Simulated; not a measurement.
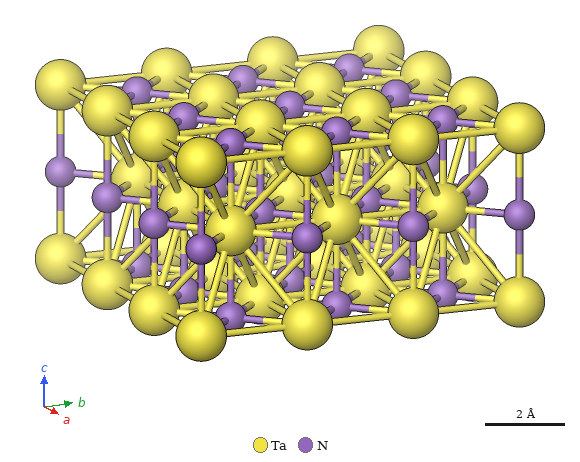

Solid TaN (set up in I4/mmm), before the relaxation. A ball-and-stick model of the conventional cell (2 times the calculation's cell), repeated 3 × 3 × 1 with one cell outlined, seen slightly off an axis. Lengths and directions refer to the drawn axes.

Case: film's bulk on the substrate's plane, third vector and atoms relaxed.

All numbers below come from an electronic-structure code, DFT PBEsol, scalar-relativistic, plane waves, PAW.

The input:
```yaml
crystal:
  lattice:
    - [2.9726300482, 0.0, 0.0]
    - [0.0, 2.9726300482, 0.0]
    - [1.4863150241, 1.4863150241, 2.2955419956]
  atoms:
    - { symbol: Ta, position: [0.0, 0.0, 0.0] }
    - { symbol: "N", position: [0.5, 0.5, 0.0] }
basis:
  ecutwfc: 420
kpoints:
  mp_grid: { grid: [12, 12, 15] }
hamiltonian:
  xc: pbesol
scf:
  occupations: { method: gaussian, width: 0.1 }
output:
  forces: true
  stress: true
  eigenvalues: true
relax:
  adjacent_minimum: "off"
  f_tol: 0.01
  max_steps: 50
  cell: { fix: [a, b, gamma], stress_tol: 0.1 }
```

Command:
```bash
dft run input.yaml --threads 2 --pin off --max-ram 5120MiB --backend cpu --events-out ev --progress --plain --runs-dir out
```

Where does the relaxation end?

The atoms keep their places relative to the cell (all moves are under 0.005 Å). The drawn cell changes as follows: a = b unchanged at 2.973 Å, c 4.591 → 4.467 Å (−2.7 %); the volume changes by −2.7 %. Some distances before and after: Ta1–N2 2.296 → 2.234 Å, Ta1–Ta1 3.113 → 3.068 Å. The space group, which depends on the tolerance, stays I4/mmm (No. 139). After 4 accepted moves (6 points after the start) the energy has fallen by 24.2 meV per cell of the calculation. All forces vanish by symmetry, so only the cell relaxes. Pressure: 19.52 GPa at the start and 27.87 GPa at the end. At 2 points the geometry stayed and the basis and grid were re-selected for the new cell (energy shift of 1.4 meV per cell of the calculation at most each time).

After the run, drawn alike:

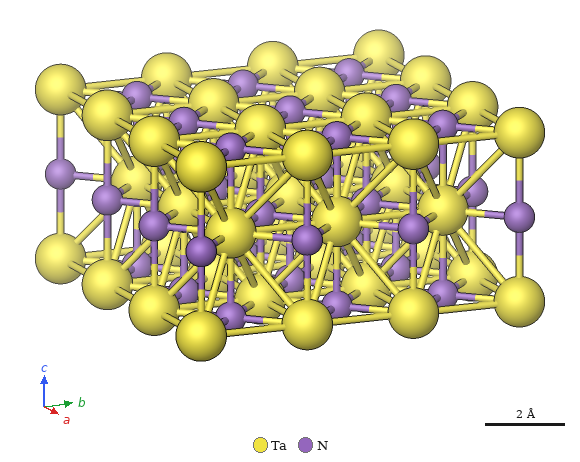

The PBEsol cell relaxation behind this (2 atoms in its input) took 31 s of wall time on 2 threads of Arm Neoverse V2, with a peak memory of 0.45 GiB. The host was shared with other jobs. The program was a development build.
